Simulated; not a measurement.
# Ti16O31 (charge +1): single-point calculation (part 3 of 3)

Continued. System: Ti16O31 (defect cell, 47 atoms in the cell, total charge +1). Method: DFT PBE, scalar-relativistic, plane waves, PAW, spin-polarised; cutoff 420 eV, 2×2×1 k-mesh, Gaussian smearing of 0.05 eV, collinear spins. The structure derives from a Materials Project entry.

### Output, continued
```
  k-point 2 ↑: bands = ["-50.3522", "-50.2596", "-50.2156", "-50.0993", "-50.0698", "-50.0678", "-50.0564", "-50.0408", "-50.0224", "-50.0078", "-50.0026", "-49.9791", "-49.9643", "-49.9456", "-49.8934", "-49.8533", "-26.6852", "-26.6279", "-26.6275", "-26.6158", "-26.5568", "-26.5511", "-26.5086", "-26.5002", "-26.4798", "-26.4697", "-26.4332", "-26.4252", "-26.4141", "-26.3964", "-26.3885", "-26.3846", "-26.3789", "-26.3743", "-26.3601", "-26.3557", "-26.3408", "-26.3371", "-26.3266", "-26.3184",
      "-26.3120", "-26.2968", "-26.2931", "-26.2867", "-26.2801", "-26.2696", "-26.2661", "-26.2644", "-26.2498", "-26.2419", "-26.2358", "-26.2322", "-26.2246", "-26.2156", "-26.2069", "-26.2040", "-26.1983", "-26.1917", "-26.1758", "-26.1723", "-26.1543", "-26.1333", "-26.1006", "-26.0819", "-11.0907", "-10.9794", "-10.8852", "-10.6956", "-10.6168", "-10.4765", "-10.4042", "-10.3586", "-10.3413", "-10.2045", "-10.1663", "-10.1535", "-10.1337", "-10.0893", "-10.0414", "-10.0140",
      "-9.9944", "-9.9615", "-9.9198", "-9.9065", "-9.8508", "-9.8335", "-9.8070", "-9.7544", "-9.7391", "-9.6933", "-9.6539", "-9.6466", "-9.6142", "-9.5808", "-9.5541", "1.5623", "1.6776", "1.6839", "1.7288", "1.8674", "1.8914", "1.9616", "1.9784", "2.0865", "2.1520", "2.1809", "2.2360", "2.2651", "2.2731", "2.2878", "2.3005", "2.3194", "2.3701", "2.5108", "2.5271", "2.5653", "2.6436", "2.6525", "2.6826", "2.7275",
      "2.7929", "2.8838", "2.9181", "2.9237", "3.0095", "3.0502", "3.0961", "3.1137", "3.1860", "3.2057", "3.2390", "3.3575", "3.4141", "3.4525", "3.4758", "3.5052", "3.5747", "3.6380", "3.6866", "3.7797", "3.8181", "3.8459", "3.9068", "3.9177", "3.9332", "4.0053", "4.0340", "4.1394", "4.1509", "4.1718", "4.2199", "4.2701", "4.3308", "4.3995", "4.4350", "4.5041", "4.5535", "4.5927", "4.6098", "4.6313",
      "4.6733", "4.7502", "4.7627", "4.8255", "4.8493", "4.9333", "4.9447", "5.0153", "5.0975", "5.1416", "5.1707", "5.2024", "5.3111", "5.3342", "5.3954", "5.4475", "5.4762", "5.5245", "5.6300", "5.6575", "5.6990", "5.7462", "5.8058", "5.8317", "5.8696", "5.8907", "5.9982", "6.0363", "7.7072", "8.8777", "8.9710", "9.0640", "9.0992", "9.1027", "9.1575", "9.2130", "9.2648", "9.2826", "9.3051", "9.3164",
      "9.3442", "9.3714", "9.4038", "9.4699", "9.4903", "9.5287", "9.5421", "9.5614", "9.5731", "9.5922", "9.6924", "9.7477", "9.7764", "9.8174", "10.0093", "10.0614", "10.0720", "10.1031", "10.1123", "10.1545", "10.2078", "10.2242", "10.2856", "10.3497", "10.3986", "10.4347", "10.4471", "10.4855", "10.5124", "10.5238", "10.5681", "10.5961", "10.6379", "10.7130", "10.7495", "10.7946"]
  k-point 3 ↓: bands = ["-50.1592", "-50.1172", "-50.0980", "-50.0657", "-50.0651", "-50.0533", "-50.0482", "-50.0368", "-50.0160", "-49.9985", "-49.9961", "-49.9785", "-49.9617", "-49.9440", "-49.8921", "-49.8530", "-26.5148", "-26.5056", "-26.4864", "-26.4795", "-26.4657", "-26.4452", "-26.4407", "-26.4277", "-26.4219", "-26.4109", "-26.4015", "-26.3999", "-26.3841", "-26.3759", "-26.3722", "-26.3641", "-26.3512", "-26.3485", "-26.3407", "-26.3322", "-26.3260", "-26.3149", "-26.3119", "-26.3012",
      "-26.2911", "-26.2839", "-26.2776", "-26.2735", "-26.2641", "-26.2599", "-26.2551", "-26.2369", "-26.2355", "-26.2285", "-26.2257", "-26.2228", "-26.2084", "-26.2018", "-26.2002", "-26.1908", "-26.1864", "-26.1740", "-26.1693", "-26.1530", "-26.1339", "-26.1268", "-26.0999", "-26.0826", "-11.0078", "-10.9555", "-10.8579", "-10.8188", "-10.5710", "-10.4206", "-10.4051", "-10.3777", "-10.3555", "-10.2154", "-10.1913", "-10.1643", "-10.1513", "-10.1176", "-10.0316", "-10.0078",
      "-10.0067", "-9.9665", "-9.9083", "-9.9023", "-9.8361", "-9.8283", "-9.7976", "-9.7520", "-9.7279", "-9.6786", "-9.6746", "-9.6369", "-9.5958", "-9.5593", "-9.5396", "1.5619", "1.6830", "1.6985", "1.7146", "1.8983", "1.9398", "1.9929", "2.0304", "2.0902", "2.1530", "2.1776", "2.2029", "2.2102", "2.2821", "2.3148", "2.3229", "2.3656", "2.3954", "2.4248", "2.4963", "2.6268", "2.6571", "2.6798", "2.7228", "2.7811",
      "2.8481", "2.8613", "2.9380", "2.9806", "3.0449", "3.1030", "3.1133", "3.1325", "3.1530", "3.1866", "3.2342", "3.2657", "3.3358", "3.3972", "3.4858", "3.6380", "3.6702", "3.7120", "3.7339", "3.7528", "3.7907", "3.8533", "3.8974", "3.9107", "3.9198", "3.9436", "3.9883", "4.0475", "4.1321", "4.1581", "4.1944", "4.3016", "4.3427", "4.3594", "4.4741", "4.4780", "4.5249", "4.5786", "4.6723", "4.6900",
      "4.7665", "4.8119", "4.8457", "4.8949", "4.9208", "4.9754", "4.9938", "5.0556", "5.0730", "5.1717", "5.2098", "5.2543", "5.3329", "5.3947", "5.4265", "5.4672", "5.5115", "5.5526", "5.5810", "5.6143", "5.6687", "5.6954", "5.7157", "5.7712", "5.8217", "5.8957", "5.8965", "5.9526", "8.6171", "8.9771", "9.0712", "9.1087", "9.1390", "9.1885", "9.2166", "9.2835", "9.3092", "9.3319", "9.3483", "9.3848",
      "9.3973", "9.4350", "9.4434", "9.4748", "9.4853", "9.5450", "9.5657", "9.5819", "9.6187", "9.6259", "9.7178", "9.7677", "9.7800", "9.8172", "10.0485", "10.1126", "10.1228", "10.1653", "10.2106", "10.2318", "10.2441", "10.2824", "10.3156", "10.3838", "10.4203", "10.4449", "10.4973", "10.5091", "10.5336", "10.5487", "10.5713", "10.6053", "10.6630", "10.6986", "10.7317", "10.7338"]
--- Löwdin populations: 47 sites ---
  site symbol       q [e]    m [muB]
     0     Ti     10.6312     0.0067
     1     Ti     10.6374     0.0004
     2     Ti     10.6421     0.0015
     3     Ti     10.6364     0.0033
     4     Ti     10.6925     0.1703
     5     Ti     10.6167     0.0007
     6     Ti     10.6206     0.0046
     7     Ti     10.6107     0.0039
     8     Ti     10.7156     0.1953
     9     Ti     10.6444     0.0007
    10     Ti     10.6417     0.0120
    11     Ti     10.6381     0.0036
    12     Ti     10.7360     0.4718
    13     Ti     10.6214     0.0029
    14     Ti     10.6245     0.0016
    15     Ti     10.6226     0.0039
    16      O      6.6219     0.0010
    17      O      6.6377     0.0001
    18      O      6.6186     0.0003
    19      O      6.6422     0.0032
    20      O      6.6486    -0.0000
    21      O      6.6533     0.0023
    22      O      6.6520     0.0001
    23      O      6.5455    -0.0065
    24      O      6.5207     0.0004
    25      O      6.5228     0.0250
    26      O      6.5279     0.0008
    27      O      6.6411     0.0002
    28      O      6.6362     0.0002
    29      O      6.6340    -0.0002
    30      O      6.6313    -0.0005
    31      O      6.6797     0.0275
    32      O      6.7027    -0.0007
    33      O      6.6884     0.0001
    34      O      6.7011    -0.0009
    35      O      6.5318     0.0004
    36      O      6.5292    -0.0003
    37      O      6.5287    -0.0000
    38      O      6.5442    -0.0080
    39      O      6.7102     0.0015
    40      O      6.7006     0.0006
    41      O      6.6871     0.0001
    42      O      6.6973    -0.0004
    43      O      6.6122     0.0226
    44      O      6.6361     0.0005
    45      O      6.6444    -0.0079
    46      O      6.6476    -0.0084
  spilling = 0.003431 (of n_electrons = 377.000000)
--- Bader charges: 47 sites ---
  site symbol  charge [e]  shift [e]    m [muB]
     0     Ti      2.2633     0.0052     0.0061
     1     Ti      2.2629     0.0055     0.0003
     2     Ti      2.2551     0.0055     0.0015
     3     Ti      2.2525     0.0056     0.0036
     4     Ti      2.1395     0.0042     0.1598
     5     Ti      2.2810     0.0043     0.0004
     6     Ti      2.2773     0.0044     0.0045
     7     Ti      2.2757     0.0043     0.0037
     8     Ti      2.1165     0.0050     0.1683
     9     Ti      2.2585     0.0058     0.0012
    10     Ti      2.2552     0.0057     0.0103
    11     Ti      2.2579     0.0056     0.0022
    12     Ti      1.9886     0.0030     0.4672
    13     Ti      2.2733     0.0046     0.0019
    14     Ti      2.2779     0.0043     0.0009
    15     Ti      2.2761     0.0046     0.0028
    16      O     -1.1221     0.0025     0.0013
    17      O     -1.1376     0.0023     0.0016
    18      O     -1.1159     0.0026     0.0007
    19      O     -1.1254     0.0018     0.0034
    20      O     -1.1304     0.0017     0.0000
    21      O     -1.1427     0.0018     0.0116
    22      O     -1.1423     0.0019     0.0084
    23      O     -1.0340     0.0043     0.0044
    24      O     -1.0082     0.0048     0.0003
    25      O     -1.0008     0.0047     0.0141
    26      O     -1.0131     0.0046     0.0010
    27      O     -1.1804     0.0022     0.0447
    28      O     -1.1299     0.0023     0.0002
    29      O     -1.1289     0.0023    -0.0003
    30      O     -1.1276     0.0023    -0.0003
    31      O     -1.1850     0.0011     0.0226
    32      O     -1.2037     0.0013     0.0051
    33      O     -1.1910     0.0013    -0.0001
    34      O     -1.2010     0.0013     0.0055
    35      O     -1.0154     0.0044     0.0007
    36      O     -1.0148     0.0046    -0.0001
    37      O     -1.0134     0.0045     0.0001
    38      O     -1.0273     0.0044     0.0005
    39      O     -1.2365     0.0008     0.0231
    40      O     -1.1977     0.0012     0.0008
    41      O     -1.1891     0.0014     0.0003
    42      O     -1.1946     0.0013    -0.0001
    43      O     -1.1054     0.0020     0.0160
    44      O     -1.1254     0.0020     0.0005
    45      O     -1.1352     0.0019    -0.0002
    46      O     -1.1363     0.0019    -0.0006
  estimated error of the sums over rays = 6.0e-4 e
```

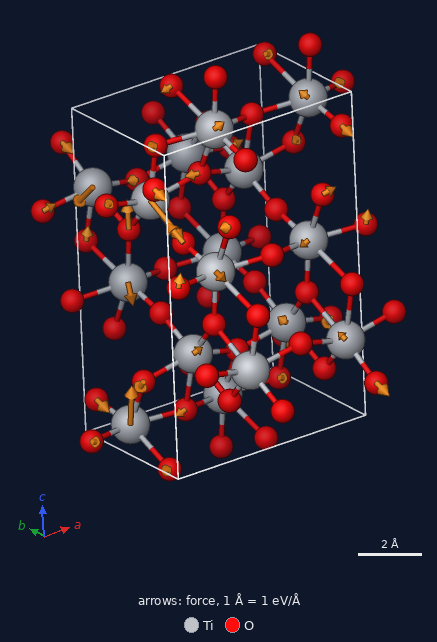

Forces on the atoms as orange arrows (ball-and-stick view of the cell of the calculation, seen slightly off an axis; bonded neighbours outside the cell are drawn too); the smallest are left out. The largest act on Ti5 (1.82 eV/Å); Ti9 (1.50 eV/Å); Ti13 (1.39 eV/Å); O28 (1.03 eV/Å), among others. Atoms are counted from 1 in the order of the input and aren't labelled in the picture. The geometry is not a stationary point of this energy.

### Key numbers

| quantity | value |
| --- | --- |
| outcome | converged |
| electrons treated | 377 |
| free energy | −57658.3677 eV |
| Fermi energy | 8.172 eV |
| gap on the k-point mesh | 0.89 eV |
| net moment of the cell | 1.00 μB |
| integrated absolute moment | 1.09 μB |
| largest force (length of the vector) | 1.822 eV/Å |
| wall time | 6.5 min (CPU time 25 min) |
| peak memory | 3.2 GiB |

### Notes

The program warns: no lower state was ruled out. The cell is charged and computed with a neutralising background, so its energy and pressure depend on the cell and aren't those of a real crystal.

Hardware used: 4 threads of Arm Neoverse N1. The host was shared with other jobs. The program was a development build.
